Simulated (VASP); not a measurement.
```
Cd O
1.0
     4.70492    0.00000    0.00000
     0.00000    4.70492    0.00000
     0.00000    0.00000    4.70492
Cd O
4 4
Direct
  0.00000 0.00000 0.00000
  0.50000 0.50000 0.00000
  0.50000 0.00000 0.50000
  0.00000 0.50000 0.50000
  0.50000 0.00000 0.00000
  0.00000 0.50000 0.00000
  0.00000 0.00000 0.50000
  0.50000 0.50000 0.50000
```

Space group Fm-3m; a cell that goes back to a database of computed crystals (as listed there, or changed since), not necessarily the ambient phase.

Method: Kohn-Sham DFT of a periodic cell, HSE06, VASP PAW PBE potentials, recommended (VASP).

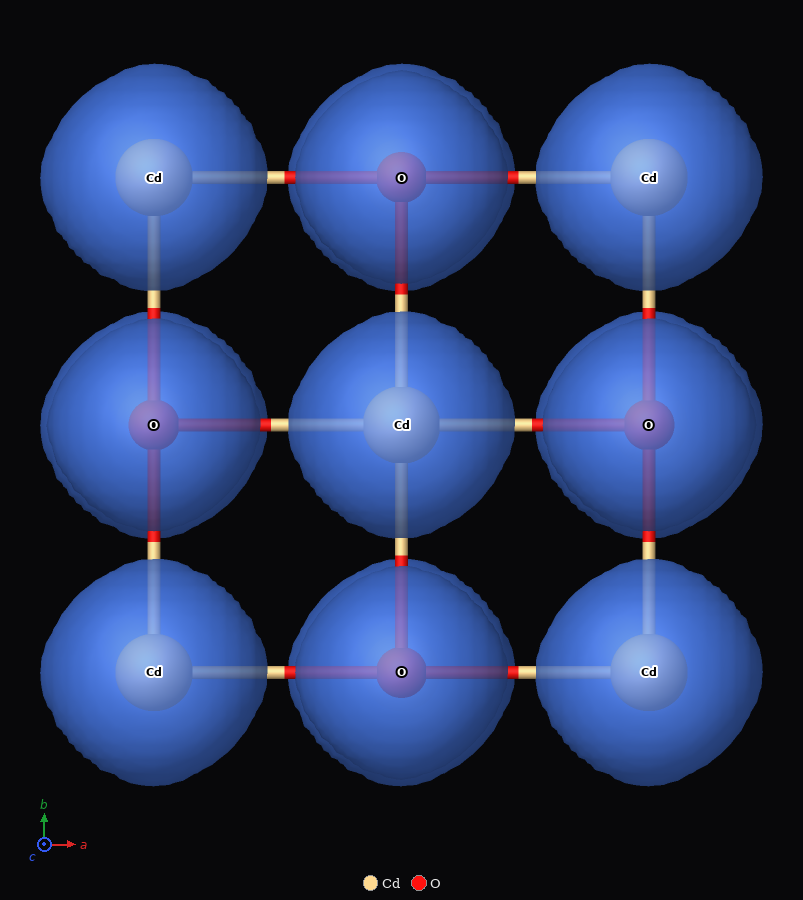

CdO. Isosurface of the valence charge density (pseudo) at 0.4 e/Å³ (blue), seen along the c axis. Sticks mark near contacts.

The density is the valence pseudo-density of a PAW calculation; it isn't the true density close to the nuclei.

Q: How is the density connected at this value?

A: At this value the density breaks into separate islands; it holds about 80 % of the electrons treated as valence. It bridges none of the near contacts. It is pinched off along the shortest Cd–O (2.35 Å) contacts. On the grid the lowest density along these lines, outside the cores, is 0.33 e/Å³ (Cd–O, 2.35 Å).

Time and hardware: the HSE06 single point behind this (2 atoms in its input) needed 66 min of wall time on one MPI rank of AMD EPYC 7R13 (Zen 3). Command: `mpirun -np 1 vasp_std > vasp.out`. The host was shared with other jobs, which can slow a run.
